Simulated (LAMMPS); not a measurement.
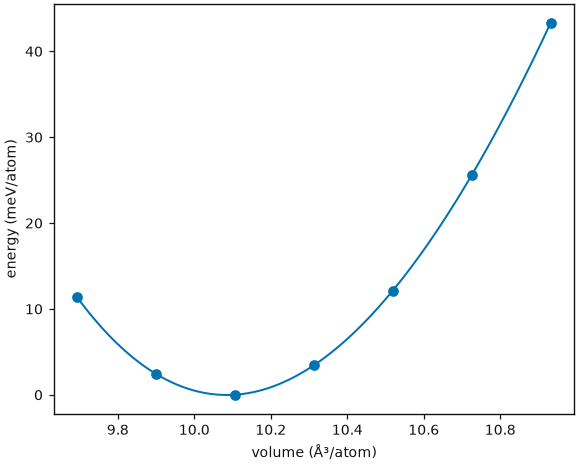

The plot gives the computed energy against volume.

Computed with LAMMPS 22 Jul 2025 update 4: interatomic potential or force field; energies at scaled volumes of the given cell, shape and fractions fixed unless a setting frees them, counted from the fit's minimum, third-order Birch-Murnaghan fit.

For which of these solids was it computed?
A. SiC, P6_3mc (No. 186)
B. Ti, P6_3/mmc (No. 194)
C. C, Fd-3m (No. 227)

A, SiC: energy from 0.03 meV/atom to 43.28 meV/atom, V0 10.09 Å³/atom, B0 224 GPa. The others give: Ti, energy from 0.32 meV/atom to 29.44 meV/atom, V0 17.39 Å³/atom, B0 115 GPa; C, energy from 0.26 meV/atom to 33.34 meV/atom, V0 5.64 Å³/atom, B0 486 GPa.

For SiC, limits of the calculation: the atomic fractions, and in a volume scan the shape, are frozen while scaling, which makes layered, chain and framework solids too stiff.

For Ti, limits of the calculation: the atomic fractions, and in a volume scan the shape, are frozen while scaling, which makes layered, chain and framework solids too stiff.

Cost: 3 timed runs behind this took 0.09 to 0.15 s of wall time each, on one thread of various Arm Neoverse and Intel Xeon processors. Launch command: `lmp -in in.lammps -log none -nocite`. The hosts were shared with other jobs, which can slow a run.
